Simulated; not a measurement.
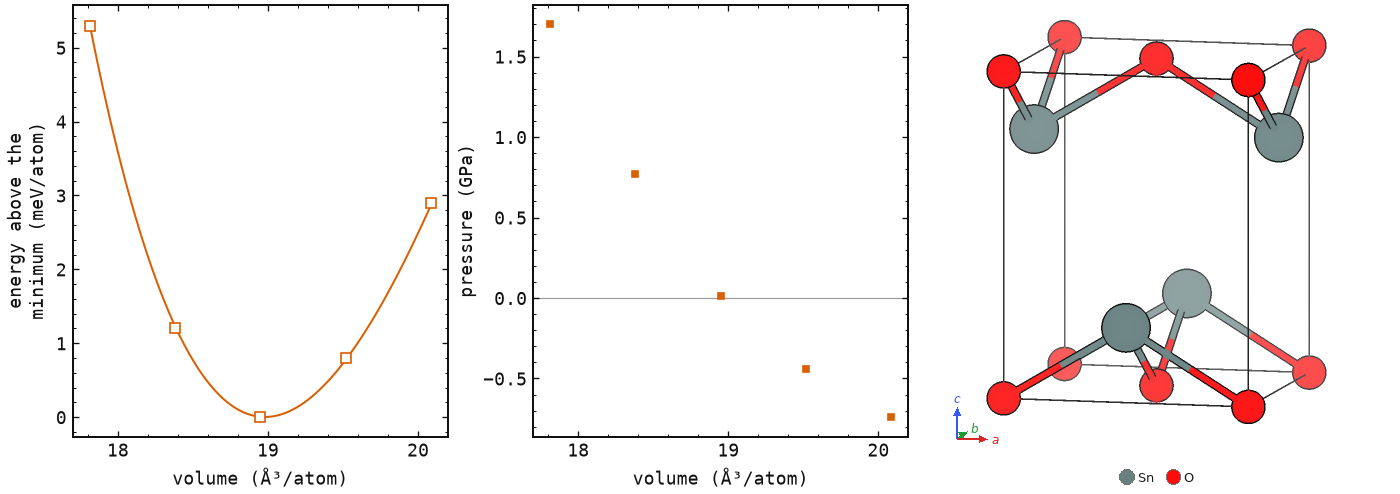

The picture above shows the energy above the minimum and pressure against volume for SnO, space group P4/nmm (No. 129). The conventional cell is drawn beside the plot.

Cell as given: a = 3.868 Å, b = 3.868 Å, c = 5.065 Å, α = 90.00°, β = 90.00°, γ = 90.00°; 4 atoms.

How it was computed, with an electronic-structure code: third-order Birch-Murnaghan fit to density functional energies at scaled volumes of the given relaxed cell, shape and atoms relaxed at each volume (as far as symmetry leaves them free); energies count from the fitted minimum; plane waves with PAW datasets, Γ-centred k mesh. Level: PBE, no spin polarisation.

- wave cutoff: 420 eV
- k mesh: 10×10×8
- occupations: Gaussian
- smearing width: 0.02 eV

Give the fitted equation-of-state parameters.

A third-order Birch–Murnaghan fit gives V0 = 18.98 Å³/atom, B0 = 18.3 GPa.

What does the pressure do across the range?

It falls from 1.70 GPa at volume 17.812 Å³/atom to −0.74 GPa at 20.086 Å³/atom, and changes sign near 18.96 Å³/atom.

Caveats: a crossing between the sampled k points may be missed; pressure derivative unusual.

The computed values:

```csv
volume (Å³/atom),energy above the minimum (meV/atom),pressure (GPa)
17.812,5.3,1.70
18.381,1.2,0.77
18.949,0.0,0.01
19.518,0.8,-0.44
20.086,2.9,-0.74
```

Wall time of the runs with 4 atoms in the input, where recorded: PBE cell relaxation, 15 s; PBE fixed-volume relaxation (4 runs), 40 to 58 s each. They ran on one thread of Intel Xeon Platinum 8488C (Sapphire Rapids). This isn't a like-for-like benchmark. The hosts were shared with other jobs. The program was a development build.
